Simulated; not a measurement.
**Ti5Al2C3: a changed input and its effect**

System: Ti5Al2C3 (R-3m, 10 atoms in the cell).
Method of run 1: DFT, PBE, plane waves, PAW, Ueff = 6 eV on Ti d, no spin polarisation.

The structure derives from a Materials Project entry. Text and figures count atoms from 1; the logs count them from 0 in places.

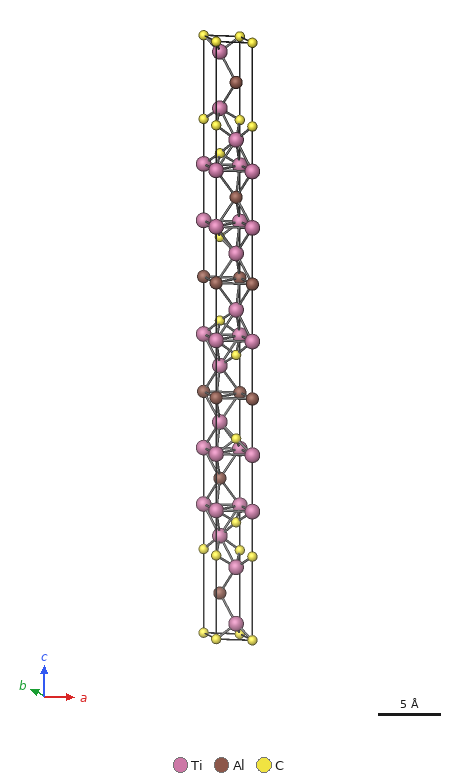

Fig. 1: The structure as given in the input (ball-and-stick view of the cell 3 times as large as that of the calculation, set on its symmetry axes, seen slightly off an axis). Near neighbours in the crystal (not all of them lie inside the picture): Ti has 6 C at 2.17 Å and 12 Ti at 2.96 to 2.98 Å; Ti has 3 Al at 2.89 to 2.90 Å, 3 C at 2.04 to 2.08 Å and 9 Ti at 2.89 to 2.98 Å; Al has 6 Al at 2.98 Å and 6 Ti at 2.89 to 2.90 Å; C has 6 Ti at 2.04 to 2.17 Å.

## Input, run 1
```yaml
crystal:
  lattice:
    - [1.4908435336, 0.8607389154, 16.4473812186]
    - [-1.4908435336, 0.8607389154, 16.4473812186]
    - [0.0, -1.7214778308, 16.4473812186]
  atoms:
    - { symbol: Ti, position: [0.5, 0.5, 0.5] }
    - { symbol: Ti, position: [0.7846217765, 0.7846217765, 0.7846217765] }
    - { symbol: Ti, position: [0.6902067761, 0.6902067761, 0.6902067761] }
    - { symbol: Ti, position: [0.3097932239, 0.3097932239, 0.3097932239] }
    - { symbol: Ti, position: [0.2153782235, 0.2153782235, 0.2153782235] }
    - { symbol: Al, position: [0.5961124744, 0.5961124744, 0.5961124744] }
    - { symbol: Al, position: [0.4038875256, 0.4038875256, 0.4038875256] }
    - { symbol: C, position: [0.8599649495, 0.8599649495, 0.8599649495] }
    - { symbol: C, position: [0.1400350505, 0.1400350505, 0.1400350505] }
    - { symbol: C, position: [0.0, 0.0, 0.0] }
basis:
  ecutwfc: 420
kpoints:
  mp_grid: { grid: [12, 12, 12], shift: [0.5, 0.5, 0.5] }
hamiltonian:
  xc: pbe
  hubbard: { sites: [{ species: Ti, l: d, u_eff: 6.0 }], double_counting: fll }
scf:
  occupations: { method: gaussian, width: 0.15 }
output:
  forces: true
  eigenvalues: true
  stress: true
```

Launched with:
```bash
dft run input.yaml --threads 2 --pin off --max-ram 5120MiB --backend cpu --events-out ev --progress --plain --runs-dir out
```

Hardware: 2 threads of Intel Xeon @ 2.70GHz, 189 GiB of memory available, shared host.

## Output, shortened to warnings, some set-up lines, iterations and results (run 1)
```
Basis set: ecut = 420 eV, 2419 PW (Γ), FFT grids on a1−a3, a2−a3, a3, exchange–correlation on 40×40×240 points (8 copies of the dense FFT grid, shifted against one another)
Symmetry: 12 space group operations
k-points: 182 of 1728
Initial density: superposition of atomic densities (chi_scale 0.1, normalization cell, long waves of neutral atoms under a Hubbard term (reshape's long-wave potential 1.92 eV rms, cloud 2.36 Å wide))
[...]
SCF iter   1: F=—  HF=-14312.100367 eV  |F-HF|=—  |Δ(HF+E_count)|=         —  Δρ=1.46e-1  dr2=4.01e1  ethr=3.10e-3  ⟨swp⟩=5.8  Hψ=36978  notcnv=0
SCF iter   2: F=—  HF=-14303.492683 eV  |F-HF|=—  |Δ(HF+E_count)|=    8.61e0  Δρ=3.48e-2  dr2=3.91e0  ethr=3.10e-3  ⟨swp⟩=4.0  Hψ=23737  notcnv=0  defer=466
SCF iter   3: F=—  HF=-14303.877422 eV  |F-HF|=—  |Δ(HF+E_count)|=   3.85e-1  Δρ=2.29e-2  dr2=1.65e0  ethr=3.10e-3  ⟨swp⟩=2.2  Hψ=15039  notcnv=0  defer=470
SCF iter   4: F=—  HF=-14304.059433 eV  |F-HF|=—  |Δ(HF+E_count)|=   1.82e-1  Δρ=8.69e-3  dr2=3.65e-1  ethr=2.11e-3  ⟨swp⟩=3.1  Hψ=12012  notcnv=0  defer=470
SCF iter   5: F=—  HF=-14304.055947 eV  |F-HF|=—  |Δ(HF+E_count)|=   3.49e-3  Δρ=5.00e-3  dr2=6.46e-2  ethr=4.69e-4  ⟨swp⟩=2.6  Hψ=13726  notcnv=0  defer=577
SCF iter   6: F=—  HF=-14304.051214 eV  |F-HF|=—  |Δ(HF+E_count)|=   4.73e-3  Δρ=9.65e-4  dr2=2.43e-3  ethr=8.28e-5  ⟨swp⟩=2.0  Hψ=12333  notcnv=0  defer=577
SCF iter   7: F=—  HF=-14304.051518 eV  |F-HF|=—  |Δ(HF+E_count)|=   3.04e-4  Δρ=4.71e-4  dr2=3.07e-4  ethr=3.12e-6  ⟨swp⟩=2.0  Hψ=11091  notcnv=0  defer=577
SCF iter   8: F=—  HF=-14304.051568 eV  |F-HF|=—  |Δ(HF+E_count)|=   5.00e-5  Δρ=2.86e-4  dr2=2.43e-4  ethr=3.94e-7  ⟨swp⟩=2.0  Hψ=15490  notcnv=0  defer=577
SCF iter   9: F=—  HF=-14304.051570 eV  |F-HF|=—  |Δ(HF+E_count)|=   1.53e-6  Δρ=6.78e-5  dr2=1.44e-5  ethr=3.12e-7  ⟨swp⟩=2.0  Hψ=10878  notcnv=0  defer=577
SCF iter  10: F=—  HF=-14304.051572 eV  |F-HF|=—  |Δ(HF+E_count)|=   2.31e-6  Δρ=2.26e-5  dr2=1.03e-6  ethr=1.85e-8  ⟨swp⟩=2.1  Hψ=11470  notcnv=0  defer=577
SCF iter  11: F=—  HF=-14304.051572 eV  |F-HF|=—  |Δ(HF+E_count)|=   3.69e-7  Δρ=1.34e-5  dr2=9.71e-7  ethr=1.33e-9  ⟨swp⟩=2.2  Hψ=12711  notcnv=0  defer=577
SCF iter  12: F=-14304.051572 eV  HF=-14304.051572 eV  |F-HF|=3.89e-8  |Δ(HF+E_count)|=   2.13e-8  Δρ=5.59e-6  dr2=4.75e-8  ethr=1.28e-10  ⟨swp⟩=13.0  Hψ=42019  notcnv=0
SCF 1 converged in 12 iterations: F = -14304.051572 eV  dr2 = 4.75e-8
SCF converged after 12 iterations
Free energy (F): -14304.051572 eV
Harris-Foulkes:  -14304.051572 eV  (|F-HF|=3.89e-8)
Internal energy: -14304.015189 eV  (E = F + TS)
E sigma→0 (E₀):  -14304.033380 eV
Entropy (-TS):   -0.036384 eV (-3.638 meV/atom)
Fermi energy:    13.521034 eV
--- Per-component energies (eV) ---
  E_band       = -726.515847
  E_kinetic    = 1691.632423
  E_local      = -7712.896992  (includes V_loc(G=0)·N_el)
  E_nonlocal   = 126.352791
  E_hartree    = 3442.288706
  E_xc         = -722.634133
  E_vxc        = -861.961305  (∫ρ·V_xc dr)
  E_hubbard    = 28.191135  (on-site DFT+U / exact-exchange correction)
  E_vhub       = 16.143670  (the Hubbard potential's part of the band-sum identity)
  E_paw        = -6463.270662  (= ΣΔE_a)
  E_vpaw       = -870.348980  (= ΣTr[D̂ρ^β])
  E_aug_tail   = 0.000608  (compensation charges beyond the density's cutoff)
  E_ewald      = -4693.679064
  E_smearing   = -0.036384  (= −TS)
  E_closure    = -0.000000  (closes the sum)
  Σ components = -14304.051572   (vs F -14304.051572, Δ=0.00e0)
--- Forces (eV/Å), atoms counted from 1 ---
  atom   1  Ti    -0.00000000     0.00000000     0.00000000
  atom   2  Ti     0.00000000    -0.00000000    -0.98145503
  atom   3  Ti     0.00000000    -0.00000000     1.00828293
  atom   4  Ti     0.00000000     0.00000000    -1.00828293
  atom   5  Ti     0.00000000     0.00000000     0.98145503
  atom   6  Al     0.00000000    -0.00000000     0.02214056
  atom   7  Al     0.00000000     0.00000000    -0.02214056
  atom   8  C      0.00000000    -0.00000000    -0.35051880
  atom   9  C      0.00000000     0.00000000     0.35051880
  atom  10  C     -0.00000000     0.00000000    -0.00000000
  max |Σ_I F_I| component: 4.44e-16 eV/Å
--- Stress (GPa, compression-positive) ---
       19.244588       0.000000       0.000000
        0.000000      19.244588       0.000000
        0.000000       0.000000       9.011725
  P = ⅓ Tr σ = 15.8336 GPa (158.336 kbar)
Occupation matrices written to [file]
```

The input of run 2 differs as follows (lines with − go, lines with + come):
```diff
-  mp_grid: { grid: [12, 12, 12], shift: [0.5, 0.5, 0.5] }
+  mp_grid: { grid: [12, 12, 12] }
-  hubbard: { sites: [{ species: Ti, l: d, u_eff: 6.0 }], double_counting: fll }
```

How does run 2 compare with run 1?

The total energies belong to different models, so their difference says nothing on which is more stable or more accurate. The pressure goes from 15.83 to 8.72 GPa. The largest force goes from 1.008 to 0.286 eV/Å. The SCF takes 8 iterations against 12. The irreducible k-points go from 182 to 189. On the same kind of shared host run 2 took about 0.58 times as long. The two runs start from different initial densities, which also moves the count.

## Output, shortened to warnings, some set-up lines, iterations and results (run 2)
```
Basis set: ecut = 420 eV, 2419 PW (Γ), FFT grids on a1−a3, a2−a3, a3, exchange–correlation on 40×40×240 points (8 copies of the dense FFT grid, shifted against one another)
Symmetry: 12 space group operations
k-points: 189 of 1728
Initial density: superposition of atomic densities (neutral atoms: chi_scale 0, normalization atom), corrected by the library's trained network
[...]
SCF iter   1: F=—  HF=-14333.427121 eV  |F-HF|=—  |Δ(HF+E_count)|=         —  Δρ=3.95e-3  dr2=3.42e-2  ethr=1.77e-3  ⟨swp⟩=5.2  Hψ=36516  notcnv=0
SCF iter   2: F=—  HF=-14333.423063 eV  |F-HF|=—  |Δ(HF+E_count)|=   4.06e-3  Δρ=1.76e-3  dr2=9.55e-3  ethr=4.38e-5  ⟨swp⟩=2.0  Hψ=12317  notcnv=0
SCF iter   3: F=—  HF=-14333.422262 eV  |F-HF|=—  |Δ(HF+E_count)|=   8.01e-4  Δρ=5.00e-4  dr2=1.35e-3  ethr=1.22e-5  ⟨swp⟩=1.8  Hψ=9305  notcnv=0
SCF iter   4: F=—  HF=-14333.422114 eV  |F-HF|=—  |Δ(HF+E_count)|=   1.48e-4  Δρ=1.55e-4  dr2=2.23e-4  ethr=1.73e-6  ⟨swp⟩=2.0  Hψ=9908  notcnv=0
SCF iter   5: F=—  HF=-14333.422092 eV  |F-HF|=—  |Δ(HF+E_count)|=   2.22e-5  Δρ=6.86e-5  dr2=4.56e-5  ethr=2.86e-7  ⟨swp⟩=2.0  Hψ=10990  notcnv=0
SCF iter   6: F=—  HF=-14333.422052 eV  |F-HF|=—  |Δ(HF+E_count)|=   3.92e-5  Δρ=1.88e-5  dr2=3.27e-6  ethr=5.85e-8  ⟨swp⟩=1.6  Hψ=9172  notcnv=0
SCF iter   7: F=—  HF=-14333.422052 eV  |F-HF|=—  |Δ(HF+E_count)|=   1.50e-7  Δρ=8.63e-6  dr2=3.97e-7  ethr=4.19e-9  ⟨swp⟩=2.0  Hψ=11099  notcnv=0
SCF iter   8: F=-14333.422052 eV  HF=-14333.422052 eV  |F-HF|=1.35e-8  |Δ(HF+E_count)|=   2.17e-8  Δρ=2.08e-6  dr2=1.65e-8  ethr=1.28e-10  ⟨swp⟩=9.5  Hψ=33292  notcnv=0
SCF 1 converged in 8 iterations: F = -14333.422052 eV  dr2 = 1.65e-8
SCF converged after 8 iterations
Free energy (F): -14333.422052 eV
Harris-Foulkes:  -14333.422052 eV  (|F-HF|=1.35e-8)
Internal energy: -14333.380044 eV  (E = F + TS)
E sigma→0 (E₀):  -14333.401048 eV
Entropy (-TS):   -0.042008 eV (-4.201 meV/atom)
Fermi energy:    12.599416 eV
--- Per-component energies (eV) ---
  E_band       = -713.256582
  E_kinetic    = 1691.604473
  E_local      = -7751.459601  (includes V_loc(G=0)·N_el)
  E_nonlocal   = 133.612189
  E_hartree    = 3475.225355
  E_xc         = -721.001347
  E_vxc        = -859.931343  (∫ρ·V_xc dr)
  E_paw        = -6467.682664  (= ΣΔE_a)
  E_vpaw       = -877.534333  (= ΣTr[D̂ρ^β])
  E_aug_tail   = 0.000615  (compensation charges beyond the density's cutoff)
  E_ewald      = -4693.679064
  E_smearing   = -0.042008  (= −TS)
  E_closure    = 0.000000  (closes the sum)
  Σ components = -14333.422052   (vs F -14333.422052, Δ=0.00e0)
--- Forces (eV/Å), atoms counted from 1 ---
  atom   1  Ti    -0.00000000     0.00000000    -0.00000000
  atom   2  Ti     0.00000000    -0.00000000    -0.28649926
  atom   3  Ti     0.00000000    -0.00000000     0.18598337
  atom   4  Ti     0.00000000     0.00000000    -0.18598337
  atom   5  Ti     0.00000000     0.00000000     0.28649926
  atom   6  Al     0.00000000    -0.00000000    -0.02186024
  atom   7  Al     0.00000000     0.00000000     0.02186024
  atom   8  C      0.00000000    -0.00000000    -0.23880524
  atom   9  C      0.00000000     0.00000000     0.23880524
  atom  10  C     -0.00000000     0.00000000     0.00000000
  max |Σ_I F_I| component: 1.11e-16 eV/Å
--- Stress (GPa, compression-positive) ---
       12.817726       0.000000       0.000000
        0.000000      12.817726       0.000000
        0.000000       0.000000       0.516672
  P = ⅓ Tr σ = 8.7174 GPa (87.174 kbar)
```

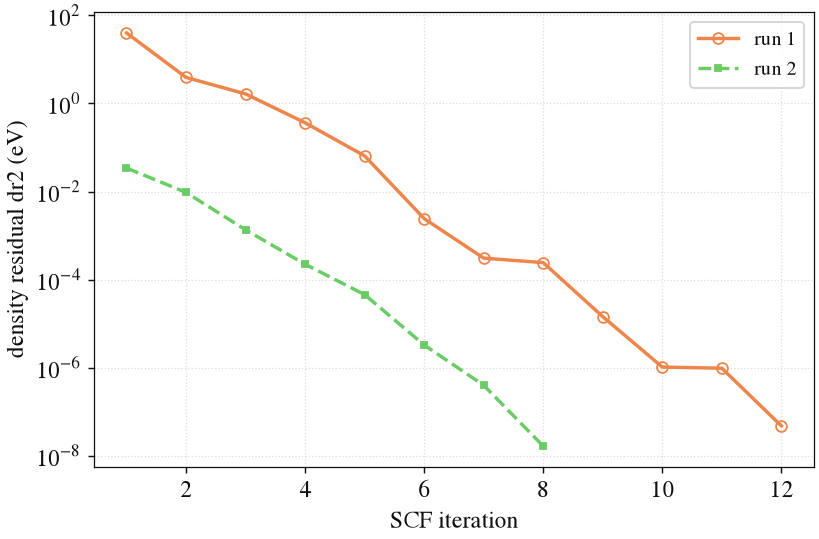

Fig. 2: Convergence of the two runs: density residual dr2 against the SCF iteration. Run 1 takes 12 iterations in all, and run 2 takes 8.

## The two runs side by side

```tsv
quantity	run 1	run 2
outcome	converged	converged
free energy per atom (eV)	−1430.4052	−1433.3422
energy per atom, smearing taken to zero (eV)	−1430.4033	−1433.3401
gap on the mesh (eV)	0.00	0.00
pressure (GPa)	15.83	8.72
largest force (eV/Å)	1.008	0.286
SCF iterations	12	8
irreducible k-points	182	189
plane waves at Γ	2419	2419
wall time (shared host)	86 s	50 s
```
